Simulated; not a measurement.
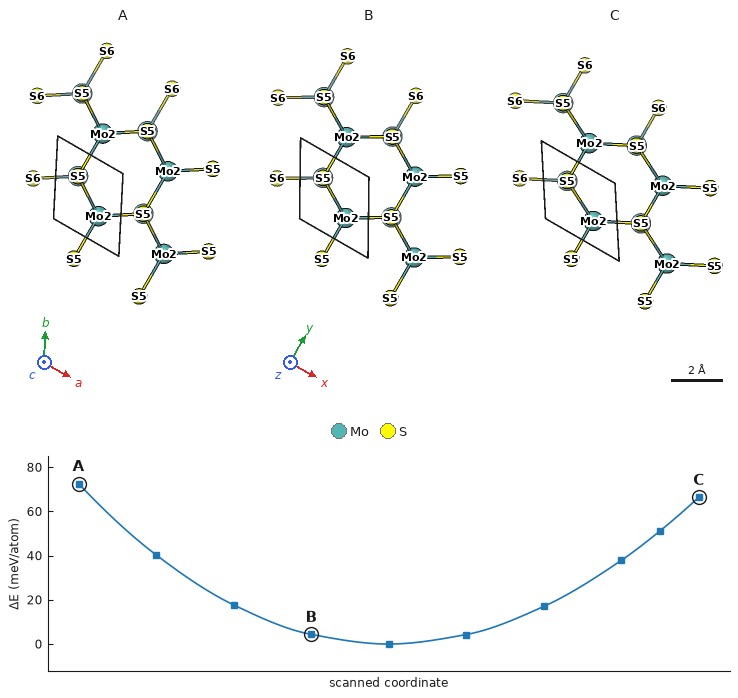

Frames of a one-coordinate scan of solid MoS₂ (P6_3/mmc). x, y and z are the Cartesian axes of the input. A ball-and-stick model of the cell of the calculation, repeated 2 × 2 × 1 with one cell outlined, seen along the c axis.

Method: DFT PBE, scalar-relativistic, plane waves, PAW. Settings: plane-wave cutoff 420 eV; k-point mesh 12 × 12 × 2; occupations gaussian; smearing width 0.05 eV; no spin polarisation. Energies (free energies at the smearing named) are counted from the relaxed crystal.

Question: What is being scanned?

Answer: The cell is strained along x and oppositely along y, with the atoms kept at their fractional coordinates. In the frames the strain is −0.06 (A), −0.015 (B), 0.06 (C). The lowest computed point lies at the strain 0.00 (0.0 meV/atom). At the ends of the scan the energy is 72.6 meV/atom (−0.06) and 66.4 meV/atom (0.06). The curvature at zero strain, (1/V) d²E/dε², is about 290 GPa; it is C₁₁ + C₂₂ − 2C₁₂ with clamped ions. The distortion takes the space group from P6_3/mmc to Cmcm. At the strain −0.06 the cell of the drawing goes a 3.186 → 2.994 Å, b 3.186 → 3.285 Å, γ 120.0° → 117.1°.

Limits of the set-up: layers or molecules are held without a dispersion correction, so any spacing between them is unreliable.

Cost: 10 of the runs behind this (PBE single point; inputs of 6 atoms) needed 19 to 50 s of wall time each (median 35 s), on one thread of Intel Xeon at 2.5 GHz (Skylake/Cascade Lake). Launch command: `dft run input.yaml --threads 1 --pin off --max-ram 2560MiB --backend cpu --events-out ev --progress --plain --runs-dir out`. The hosts were shared, so the times are rough. The program was a development build.
